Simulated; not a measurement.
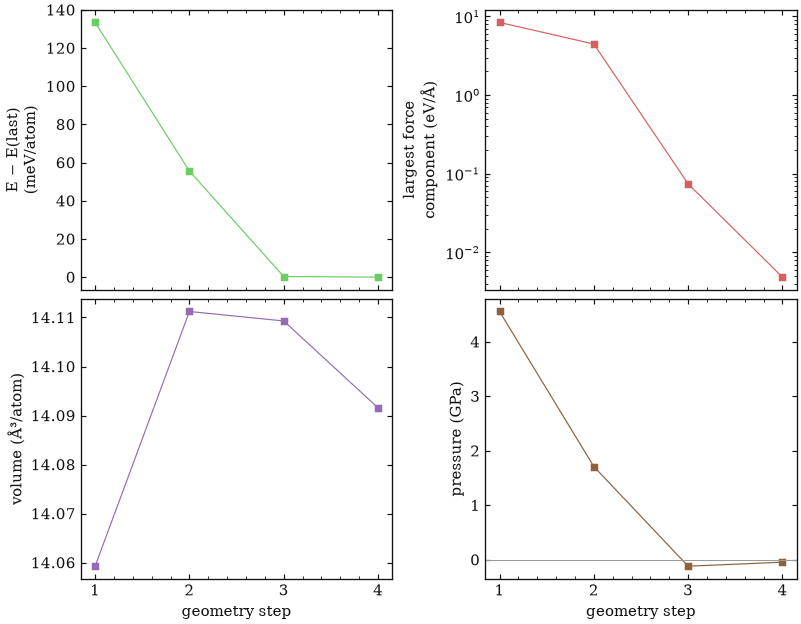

History of a geometry optimisation. The run: SiO$_{2}$ (P1, 12 atoms in the cell), by the program, DFT LDA, scalar-relativistic, plane waves, PAW; cutoff 420 eV, 4×4×4 k-mesh, Gaussian smearing of 0.05 eV. Atoms and cell relax. A closing SCF on a freshly chosen basis isn't drawn.

The optimisation met its thresholds at geometry 4, counting the start as the first. The energy fell by about 130 meV/atom from the first step to the last. The largest force component goes from about 8.4 eV/Å at the start to 5 × 10⁻³ eV/Å at the end. The volume grows from 14.06 to 14.09 Å³ per atom (+0.2 %), overshooting to 14.11 at step 2, as the pressure goes from 4.6 GPa to about 0 GPa.

Time and hardware: the LDA cell relaxation behind this (12 atoms in its input) took 75 s (wall time) on 2 threads of Arm Neoverse V2, with a peak memory of 0.48 GiB. The host was shared, so the time is rough. The program was a development build.
